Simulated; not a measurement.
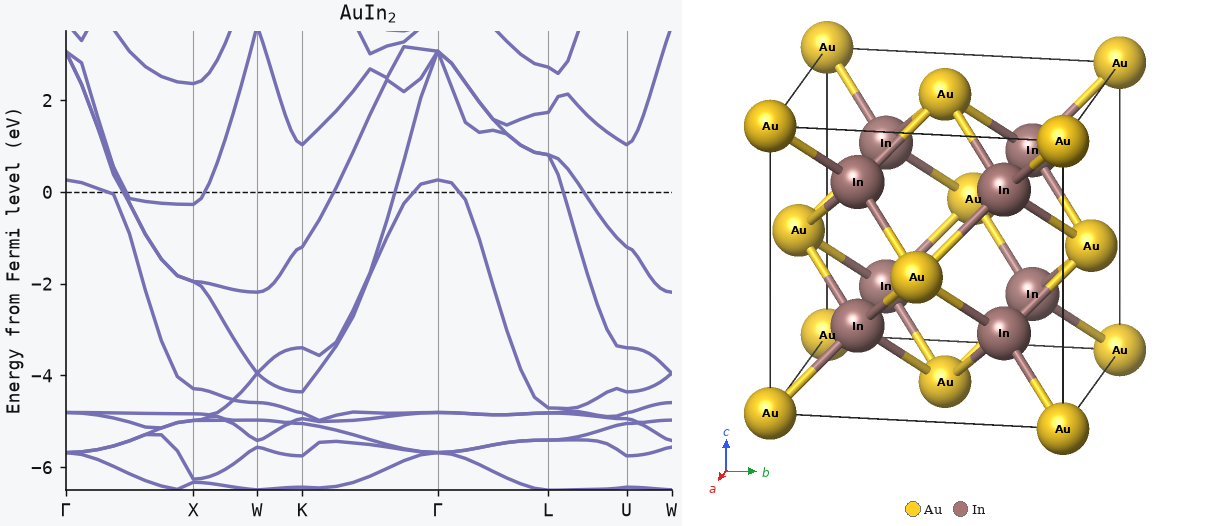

Band structure, beside the structure. Energies are counted from the Fermi level. The path runs straight from each named point to the next.

The input:

```yaml
crystal:
  lattice:
    - [0.0, 3.251, 3.251]
    - [3.251, 0.0, 3.251]
    - [3.251, 3.251, 0.0]
  atoms:
    - { symbol: Au, position: [0.0, 0.0, 0.0] }
    - { symbol: In, position: [0.75, 0.75, 0.75] }
    - { symbol: In, position: [0.25, 0.25, 0.25] }
kpoints:
  mp_grid: { grid: [7, 7, 7] }
  band_path:
    path:
      - [0.0, 0.0, 0.0]
      - [0.5, 0.0, 0.5]
      - [0.5, 0.25, 0.75]
      - [0.375, 0.375, 0.75]
      - [0.0, 0.0, 0.0]
      - [0.5, 0.5, 0.5]
      - [0.625, 0.25, 0.625]
      - [0.5, 0.25, 0.75]
    npoints: 8
scf:
  occupations: { method: fermi_dirac, width: 0.05 }
hamiltonian:
  xc: pbesol
  pseudopotentials: { kind: all_electron, datasets: crystal }
output:
  forces: true
  stress: true
  eigenvalues: true
  elf: true
  volumetric_format: npy
```

System: fluorite-type AuIn$_{2}$, space group Fm-3m, 3 atoms in the primitive cell.

Level of theory: PBEsol, PAW data sets made for the crystal, no spin polarisation, no spin-orbit coupling, 7×7×7 k mesh, Fermi-Dirac smearing of 0.05 eV.

Metal, semiconductor or insulator?

A metal: 4 bands cross the Fermi level along this path.

On which lines of the path do bands cross the Fermi level?

Bands cross the Fermi level on Γ–X, X–W, K–Γ, Γ–L and L–U, and not on W–K and U–W.

Spin-orbit coupling is left out, which matters for Au and In. Bands are joined in order of energy, so crossings between the computed points show as kinks or gaps.

Time and hardware: the PBEsol band structure behind this (3 atoms in its input) took 20 s of wall time on 2 threads of Intel Xeon Platinum 8259CL (Skylake/Cascade Lake), with a peak memory of 0.69 GiB. Command: `dft run input.yaml --threads 2 --pin off --max-ram 8192MiB --backend cpu --events-out ev --progress --plain --runs-dir out`. The host was shared, so the time is rough. The program was a development build.
